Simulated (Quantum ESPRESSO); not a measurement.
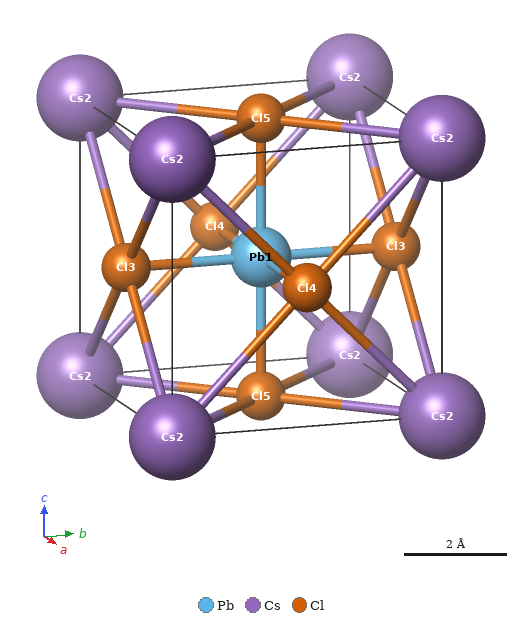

**Figure 1.** The structure (ball-and-stick view of the cell of the calculation, seen slightly off an axis; atoms are numbered from 1 in the order of the input).

# Electronic-structure run, with input and output: CsPbCl3 (part 1 of 3)

The run: band-structure run of CsPbCl3 (Pm-3m, 5 atoms in the cell). Method and program: Kohn-Sham DFT of a periodic cell, r2SCAN, SG15 PBE 1.2, no spin polarisation (Quantum ESPRESSO 7.5).

The structure derives from an entry of the Crystallography Open Database.

### Input file
```
&CONTROL
  calculation = 'scf'
  prefix = 'pwscf'
  outdir = './tmp'
  pseudo_dir = './pseudo'
  tprnfor = .true.
  tstress = .true.
  disk_io = 'low'
/
&SYSTEM
  ibrav = 0
  nat = 5
  ntyp = 3
  ecutwfc = 58
  nbnd = 31
  input_dft = 'r2scan'
  occupations = 'smearing'
  smearing = 'fd'
  degauss = 0.00367493
  nosym = .true.
/
&ELECTRONS
  conv_thr = 1d-08
  electron_maxstep = 120
  mixing_beta = 0.5
/
ATOMIC_SPECIES
Pb   207.2000 Pb_ONCV_PBE-1.2.upf
Cs   132.9055 Cs_ONCV_PBE-1.2.upf
Cl    35.4500 Cl_ONCV_PBE-1.2.upf
CELL_PARAMETERS angstrom
   5.6050000000    0.0000000000    0.0000000000
   0.0000000000    5.6050000000    0.0000000000
   0.0000000000    0.0000000000    5.6050000000
ATOMIC_POSITIONS crystal
Pb     0.5000000000    0.5000000000    0.5000000000
Cs     0.0000000000    0.0000000000    0.0000000000
Cl     0.5000000000    0.0000000000    0.5000000000
Cl     0.0000000000    0.5000000000    0.5000000000
Cl     0.5000000000    0.5000000000    0.0000000000
K_POINTS automatic
5 5 5 0 0 0
```

### File bands.in
```
&CONTROL
  calculation = 'bands'
  prefix = 'pwscf'
  outdir = './tmp'
  pseudo_dir = './pseudo'
  disk_io = 'low'
  verbosity = 'high'
/
&SYSTEM
  ibrav = 0
  nat = 5
  ntyp = 3
  ecutwfc = 58
  nbnd = 31
  input_dft = 'r2scan'
  occupations = 'smearing'
  smearing = 'fd'
  degauss = 0.00367493
  nosym = .true.
/
&ELECTRONS
  conv_thr = 1d-08
  electron_maxstep = 120
  mixing_beta = 0.5
  diago_full_acc = .true.
  startingwfc = 'random'
/
ATOMIC_SPECIES
Pb   207.2000 Pb_ONCV_PBE-1.2.upf
Cs   132.9055 Cs_ONCV_PBE-1.2.upf
Cl    35.4500 Cl_ONCV_PBE-1.2.upf
CELL_PARAMETERS angstrom
   5.6050000000    0.0000000000    0.0000000000
   0.0000000000    5.6050000000    0.0000000000
   0.0000000000    0.0000000000    5.6050000000
ATOMIC_POSITIONS crystal
Pb     0.5000000000    0.5000000000    0.5000000000
Cs     0.0000000000    0.0000000000    0.0000000000
Cl     0.5000000000    0.0000000000    0.5000000000
Cl     0.0000000000    0.5000000000    0.5000000000
Cl     0.5000000000    0.5000000000    0.0000000000
K_POINTS crystal
60
 0.0000000000  0.0000000000  0.0000000000 1
 0.0000000000  0.0714285714  0.0000000000 1
 0.0000000000  0.1428571429  0.0000000000 1
 0.0000000000  0.2142857143  0.0000000000 1
 0.0000000000  0.2857142857  0.0000000000 1
 0.0000000000  0.3571428571  0.0000000000 1
 0.0000000000  0.4285714286  0.0000000000 1
 0.0000000000  0.5000000000  0.0000000000 1
 0.0714285714  0.5000000000  0.0000000000 1
 0.1428571429  0.5000000000  0.0000000000 1
 0.2142857143  0.5000000000  0.0000000000 1
 0.2857142857  0.5000000000  0.0000000000 1
 0.3571428571  0.5000000000  0.0000000000 1
 0.4285714286  0.5000000000  0.0000000000 1
 0.5000000000  0.5000000000  0.0000000000 1
 0.4545454545  0.4545454545  0.0000000000 1
 0.4090909091  0.4090909091  0.0000000000 1
 0.3636363636  0.3636363636  0.0000000000 1
 0.3181818182  0.3181818182  0.0000000000 1
 0.2727272727  0.2727272727  0.0000000000 1
 0.2272727273  0.2272727273  0.0000000000 1
 0.1818181818  0.1818181818  0.0000000000 1
 0.1363636364  0.1363636364  0.0000000000 1
 0.0909090909  0.0909090909  0.0000000000 1
 0.0454545455  0.0454545455  0.0000000000 1
 0.0000000000  0.0000000000  0.0000000000 1
 0.0357142857  0.0357142857  0.0357142857 1
 0.0714285714  0.0714285714  0.0714285714 1
 0.1071428571  0.1071428571  0.1071428571 1
 0.1428571429  0.1428571429  0.1428571429 1
 0.1785714286  0.1785714286  0.1785714286 1
 0.2142857143  0.2142857143  0.2142857143 1
 0.2500000000  0.2500000000  0.2500000000 1
 0.2857142857  0.2857142857  0.2857142857 1
 0.3214285714  0.3214285714  0.3214285714 1
 0.3571428571  0.3571428571  0.3571428571 1
 0.3928571429  0.3928571429  0.3928571429 1
 0.4285714286  0.4285714286  0.4285714286 1
 0.4642857143  0.4642857143  0.4642857143 1
 0.5000000000  0.5000000000  0.5000000000 1
 0.4545454545  0.5000000000  0.4545454545 1
 0.4090909091  0.5000000000  0.4090909091 1
 0.3636363636  0.5000000000  0.3636363636 1
 0.3181818182  0.5000000000  0.3181818182 1
 0.2727272727  0.5000000000  0.2727272727 1
 0.2272727273  0.5000000000  0.2272727273 1
 0.1818181818  0.5000000000  0.1818181818 1
 0.1363636364  0.5000000000  0.1363636364 1
 0.0909090909  0.5000000000  0.0909090909 1
 0.0454545455  0.5000000000  0.0454545455 1
 0.0000000000  0.5000000000  0.0000000000 1
 0.5000000000  0.5000000000  0.0000000000 1
 0.5000000000  0.5000000000  0.0625000000 1
 0.5000000000  0.5000000000  0.1250000000 1
 0.5000000000  0.5000000000  0.1875000000 1
 0.5000000000  0.5000000000  0.2500000000 1
 0.5000000000  0.5000000000  0.3125000000 1
 0.5000000000  0.5000000000  0.3750000000 1
 0.5000000000  0.5000000000  0.4375000000 1
 0.5000000000  0.5000000000  0.5000000000 1
```

Machine: 2 threads of AMD EPYC (Zen 5), 64 GiB of memory available, shared host.

Command:
```bash
OMP_NUM_THREADS=1 mpirun -n 2 pw.x -nk 2 -in pw.in > pw.out
OMP_NUM_THREADS=1 mpirun -n 2 pw.x -nk 2 -in bands.in > bands.out
```

### Output
```
This program is part of the open-source Quantum ESPRESSO suite
     for quantum simulation of materials; please cite
         "P. Giannozzi et al., J. Phys.:Condens. Matter 21 395502 (2009);
         "P. Giannozzi et al., J. Phys.:Condens. Matter 29 465901 (2017);
         "P. Giannozzi et al., J. Chem. Phys. 152 154105 (2020);
          URL
     in publications or presentations arising from this work. More details at

     IMPORTANT: XC functional enforced from input :
     Exchange-correlation= R2SCAN
                           (   0   0   0   0   0 497 498)
     Any further DFT definition will be discarded
     Please, verify this is what you really want

     K-points division:     npool     =       2
     Subspace diagonalization in iterative solution of the eigenvalue problem:
     a serial algorithm will be used

     G-vector sticks info
     --------------------
     sticks:   dense  smooth     PW     G-vecs:    dense   smooth      PW
     Sum        2077    2077    577                71015    71015   10395

     Using Slab Decomposition

     bravais-lattice index     =            0
     lattice parameter (alat)  =      10.5919  a.u.
     unit-cell volume          =    1188.2928 (a.u.)^3
     number of atoms/cell      =            5
     number of atomic types    =            3
     number of electrons       =        44.00
     number of Kohn-Sham states=           31
     kinetic-energy cutoff     =      58.0000  Ry
     charge density cutoff     =     232.0000  Ry
     scf convergence threshold =      1.0E-08
     mixing beta               =       0.5000
     number of iterations used =            8  plain     mixing
     Exchange-correlation= R2SCAN
                           (   0   0   0   0   0 497 498)

     celldm(1)=  10.591915  celldm(2)=   0.000000  celldm(3)=   0.000000
     celldm(4)=   0.000000  celldm(5)=   0.000000  celldm(6)=   0.000000

     crystal axes: (cart. coord. in units of alat)
               a(1) = (   1.000000   0.000000   0.000000 )
               a(2) = (   0.000000   1.000000   0.000000 )
               a(3) = (   0.000000   0.000000   1.000000 )

     reciprocal axes: (cart. coord. in units 2 pi/alat)
               b(1) = (  1.000000  0.000000  0.000000 )
               b(2) = (  0.000000  1.000000  0.000000 )
               b(3) = (  0.000000  0.000000  1.000000 )

     PseudoPot. # 1 for Pb read from file:
     Pb_ONCV_PBE-1.2.upf
     Pseudo is Norm-conserving, Zval = 14.0
     Generated using ONCVPSP code by D. R. Hamann
     Using radial grid of  602 points,  8 beta functions with:
                l(1) =   0
                l(2) =   0
                l(3) =   1
                l(4) =   1
                l(5) =   2
                l(6) =   2
                l(7) =   3
                l(8) =   3

     PseudoPot. # 2 for Cs read from file:
     Cs_ONCV_PBE-1.2.upf
     Pseudo is Norm-conserving, Zval =  9.0
     Generated using ONCVPSP code by D. R. Hamann
     Using radial grid of  602 points,  6 beta functions with:
                l(1) =   0
                l(2) =   0
                l(3) =   1
                l(4) =   1
                l(5) =   2
                l(6) =   2

     PseudoPot. # 3 for Cl read from file:
     Cl_ONCV_PBE-1.2.upf
     Pseudo is Norm-conserving, Zval =  7.0
     Generated using ONCVPSP code by D. R. Hamann
     Using radial grid of  602 points,  4 beta functions with:
                l(1) =   0
                l(2) =   0
                l(3) =   1
                l(4) =   1

     atomic species   valence    mass     pseudopotential
     Pb               14.00   207.20000     Pb( 1.00)
     Cs                9.00   132.90550     Cs( 1.00)
     Cl                7.00    35.45000     Cl( 1.00)

     No symmetry found

   Cartesian axes

     site n.     atom                  positions (alat units)
         1        Pb     tau(   1) = (   0.5000000   0.5000000   0.5000000  )
         2        Cs     tau(   2) = (   0.0000000   0.0000000   0.0000000  )
         3        Cl     tau(   3) = (   0.5000000   0.0000000   0.5000000  )
         4        Cl     tau(   4) = (   0.0000000   0.5000000   0.5000000  )
         5        Cl     tau(   5) = (   0.5000000   0.5000000   0.0000000  )

     number of k points=    63  Fermi-Dirac smearing, width (Ry)=  0.0037
                       cart. coord. in units 2pi/alat
        k(    1) = (   0.0000000   0.0000000   0.0000000), wk =   0.0160000
        k(    2) = (   0.0000000   0.0000000   0.2000000), wk =   0.0320000
        k(    3) = (   0.0000000   0.0000000   0.4000000), wk =   0.0320000
        k(    4) = (   0.0000000   0.2000000   0.0000000), wk =   0.0320000
        k(    5) = (   0.0000000   0.2000000   0.2000000), wk =   0.0320000
        k(    6) = (   0.0000000   0.2000000   0.4000000), wk =   0.0320000
        k(    7) = (   0.0000000   0.2000000  -0.4000000), wk =   0.0320000
        k(    8) = (   0.0000000   0.2000000  -0.2000000), wk =   0.0320000
        k(    9) = (   0.0000000   0.4000000   0.0000000), wk =   0.0320000
        k(   10) = (   0.0000000   0.4000000   0.2000000), wk =   0.0320000
        k(   11) = (   0.0000000   0.4000000   0.4000000), wk =   0.0320000
        k(   12) = (   0.0000000   0.4000000  -0.4000000), wk =   0.0320000
        k(   13) = (   0.0000000   0.4000000  -0.2000000), wk =   0.0320000
        k(   14) = (   0.2000000   0.0000000   0.0000000), wk =   0.0320000
        k(   15) = (   0.2000000   0.0000000   0.2000000), wk =   0.0320000
        k(   16) = (   0.2000000   0.0000000   0.4000000), wk =   0.0320000
        k(   17) = (   0.2000000   0.0000000  -0.4000000), wk =   0.0320000
        k(   18) = (   0.2000000   0.0000000  -0.2000000), wk =   0.0320000
        k(   19) = (   0.2000000   0.2000000   0.0000000), wk =   0.0320000
        k(   20) = (   0.2000000   0.2000000   0.2000000), wk =   0.0320000
        k(   21) = (   0.2000000   0.2000000   0.4000000), wk =   0.0320000
        k(   22) = (   0.2000000   0.2000000  -0.4000000), wk =   0.0320000
        k(   23) = (   0.2000000   0.2000000  -0.2000000), wk =   0.0320000
        k(   24) = (   0.2000000   0.4000000   0.0000000), wk =   0.0320000
        k(   25) = (   0.2000000   0.4000000   0.2000000), wk =   0.0320000
        k(   26) = (   0.2000000   0.4000000   0.4000000), wk =   0.0320000
        k(   27) = (   0.2000000   0.4000000  -0.4000000), wk =   0.0320000
        k(   28) = (   0.2000000   0.4000000  -0.2000000), wk =   0.0320000
        k(   29) = (   0.2000000  -0.4000000   0.0000000), wk =   0.0320000
        k(   30) = (   0.2000000  -0.4000000   0.2000000), wk =   0.0320000
        k(   31) = (   0.2000000  -0.4000000   0.4000000), wk =   0.0320000
        k(   32) = (   0.2000000  -0.4000000  -0.4000000), wk =   0.0320000
        k(   33) = (   0.2000000  -0.4000000  -0.2000000), wk =   0.0320000
        k(   34) = (   0.2000000  -0.2000000   0.0000000), wk =   0.0320000
        k(   35) = (   0.2000000  -0.2000000   0.2000000), wk =   0.0320000
        k(   36) = (   0.2000000  -0.2000000   0.4000000), wk =   0.0320000
        k(   37) = (   0.2000000  -0.2000000  -0.4000000), wk =   0.0320000
        k(   38) = (   0.2000000  -0.2000000  -0.2000000), wk =   0.0320000
        k(   39) = (   0.4000000   0.0000000   0.0000000), wk =   0.0320000
        k(   40) = (   0.4000000   0.0000000   0.2000000), wk =   0.0320000
        k(   41) = (   0.4000000   0.0000000   0.4000000), wk =   0.0320000
        k(   42) = (   0.4000000   0.0000000  -0.4000000), wk =   0.0320000
        k(   43) = (   0.4000000   0.0000000  -0.2000000), wk =   0.0320000
        k(   44) = (   0.4000000   0.2000000   0.0000000), wk =   0.0320000
        k(   45) = (   0.4000000   0.2000000   0.2000000), wk =   0.0320000
        k(   46) = (   0.4000000   0.2000000   0.4000000), wk =   0.0320000
        k(   47) = (   0.4000000   0.2000000  -0.4000000), wk =   0.0320000
        k(   48) = (   0.4000000   0.2000000  -0.2000000), wk =   0.0320000
        k(   49) = (   0.4000000   0.4000000   0.0000000), wk =   0.0320000
        k(   50) = (   0.4000000   0.4000000   0.2000000), wk =   0.0320000
        k(   51) = (   0.4000000   0.4000000   0.4000000), wk =   0.0320000
        k(   52) = (   0.4000000   0.4000000  -0.4000000), wk =   0.0320000
        k(   53) = (   0.4000000   0.4000000  -0.2000000), wk =   0.0320000
        k(   54) = (   0.4000000  -0.4000000   0.0000000), wk =   0.0320000
        k(   55) = (   0.4000000  -0.4000000   0.2000000), wk =   0.0320000
        k(   56) = (   0.4000000  -0.4000000   0.4000000), wk =   0.0320000
        k(   57) = (   0.4000000  -0.4000000  -0.4000000), wk =   0.0320000
        k(   58) = (   0.4000000  -0.4000000  -0.2000000), wk =   0.0320000
        k(   59) = (   0.4000000  -0.2000000   0.0000000), wk =   0.0320000
        k(   60) = (   0.4000000  -0.2000000   0.2000000), wk =   0.0320000
        k(   61) = (   0.4000000  -0.2000000   0.4000000), wk =   0.0320000
        k(   62) = (   0.4000000  -0.2000000  -0.4000000), wk =   0.0320000
        k(   63) = (   0.4000000  -0.2000000  -0.2000000), wk =   0.0320000

     Dense  grid:    71015 G-vectors     FFT dimensions: (  54,  54,  54)

     WARNING: libxc functional with ID  497 depends
      on external parameters: check the user_guide of
      QE if you need to modify them or to check their
      default values.

     WARNING: libxc functional with ID  498 depends
      on external parameters: check the user_guide of
      QE if you need to modify them or to check their
      default values.

     Initial potential from superposition of free atoms

     starting charge      43.4937, renormalised to      44.0000
     Starting wfcs are random

     Self-consistent Calculation

     iteration #  1     ecut=    58.00 Ry     beta= 0.50
     Davidson diagonalization with overlap
     ethr =  1.00E-02,  avg # of iterations = 10.3

     total energy              =    -243.76542693 Ry
     estimated scf accuracy    <      10.10645652 Ry

     iteration #  2     ecut=    58.00 Ry     beta= 0.50
     Davidson diagonalization with overlap
     ethr =  1.00E-02,  avg # of iterations =  1.0

     total energy              =    -243.89792486 Ry
     estimated scf accuracy    <       3.09052460 Ry
```

Timing: the r2SCAN band structure behind this (5 atoms in its input) took 5.4 min of wall time on 2 MPI ranks of AMD EPYC 9R45 (Zen 5). The machine was shared, so the time is rough.
